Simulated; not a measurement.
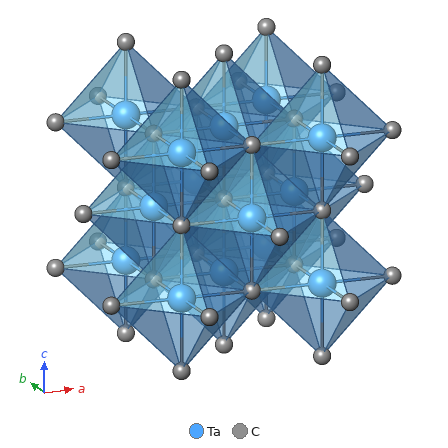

System: TaC, space group Fm-3m (No. 225). The picture shows the conventional cell.

Structure:
```xyz
2
Lattice="0.0000 2.2377 2.2377 2.2377 0.0000 2.2377 2.2377 2.2377 0.0000" Properties=species:S:1:pos:R:3 pbc="T T T"
Ta    0.0000    0.0000    0.0000
C     2.2377    2.2377    2.2377
```

Calculation: elements put in turn on all sites of one element of the given relaxed cell, each crystal relaxed again keeping its symmetry; energy over elements is per atom, over the elements' standard states; plane waves with PAW datasets, Γ-centred k mesh; energies extrapolated to zero smearing. Level: PBE, no spin polarisation.

wave cutoff 420 eV.

Predict the formation energies of the crystals made by putting other elements on the sites of Ta. The cases: Hf; W; Nb.

The lowest is Hf, at −0.92 eV/atom; the next, Nb, is 0.38 eV/atom higher.

```csv
element in place of Ta,formation energy (eV/atom),volume per atom (Å³)
Hf,-0.92,12.58
W,0.30,10.50
Nb,-0.54,11.28
```

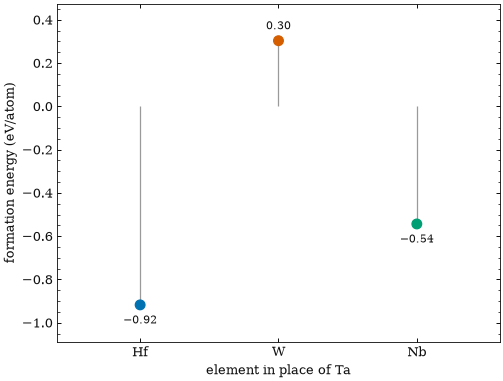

Time and hardware: 4 timed runs behind this (PBE cell relaxation; inputs of 2 atoms) took 8.9 to 17 s of wall time each, on one thread of Arm Neoverse V2 or Intel Xeon Platinum 8488C (Sapphire Rapids). The hosts were shared, and the program was a development build.
